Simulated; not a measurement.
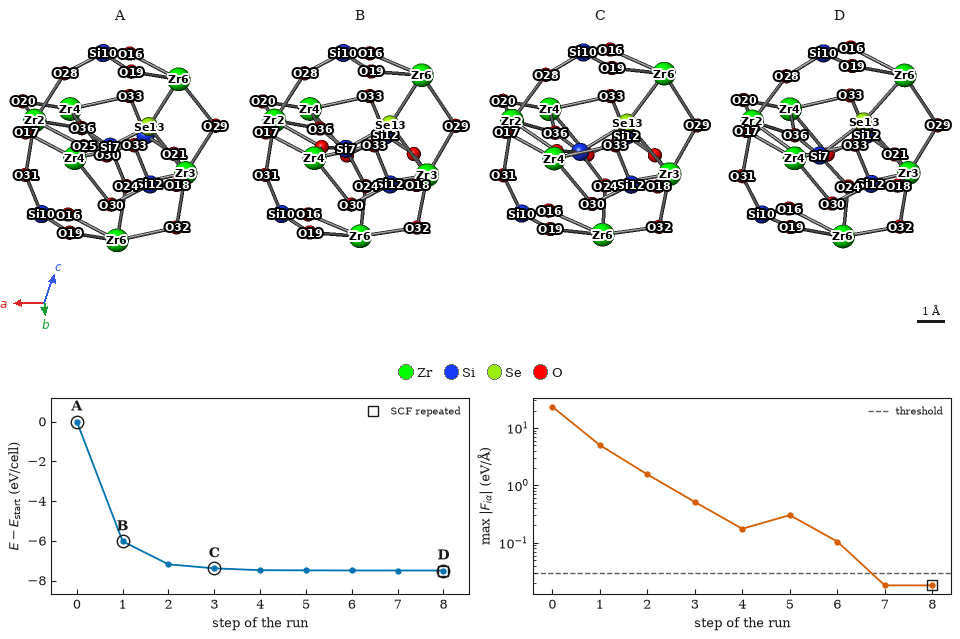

Frames of a relaxation of a defect cell of composition Zr₆Si₆SeO₂₃, marked on the history of the run. A ball-and-stick model of the atoms within 4.2 Å of the atom that moves most (axes of the conventional cell (2 times the calculation's cell) (origin shifted)), seen from a free direction. Lengths and directions refer to the drawn axes.

Level of theory: DFT PBEsol, scalar-relativistic, plane waves, PAW. Settings: plane-wave cutoff 420 eV; k-point mesh 2 × 2 × 2; occupations gaussian; smearing width 0.02 eV; no spin polarisation; atoms relaxed in a fixed cell; force threshold 0.03 eV/Å; at most 40 steps.

Question: Describe the path.

Answer: Over 7 accepted moves (8 points after the start) the energy falls by 7.495 eV per cell of the calculation. Largest force component: 23 eV/Å at the start, 0.018 eV/Å at the end. 1 step only repeated the SCF at the same geometry. The atom that moves furthest is Si7 (0.51 Å along [1 0 −3]). Largest moves by element: Si 0.51 Å, O 0.39 Å, Se 0.27 Å, Zr 0.27 Å. The cell stays as it was. Near-neighbour distances that change, for instance: Si7–Se13 1.631 → 2.079 Å, Zr3–Se13 2.263 → 2.601 Å, Zr6–Se13 2.129 → 2.346 Å, Zr6–O24 2.129 → 1.938 Å. Among the angles between lasting bonds that change: Zr6–Se13–Si7 149.6° → 169.1°, Zr3–O24–Si7 99.0° → 118.4°, Zr6–O24–Si7 149.6° → 133.3°. From step 0 to 1: Zr6 moves most (0.19 Å), energy −6.030 eV per cell of the calculation. From step 1 to 3: Si and O atoms move most (0.24 Å), energy −1.357 eV per cell of the calculation. From step 3 to 8: Si and Se atoms move most (0.14 Å), energy −0.108 eV per cell of the calculation.

Limits of the set-up: the periodic images lie only 6.6 Å apart, so the values are limited by the cell's size.

The PBEsol relaxation behind this (36 atoms in its input) needed 43 s (wall time) on 8 threads of Arm Neoverse V1, with a peak memory of 2 GiB. The command was `dft run input.yaml --threads 8 --pin off --max-ram 16384MiB --backend cpu --events-out ev --progress --plain --runs-dir out`. The host was shared with other jobs. The program was a development build.
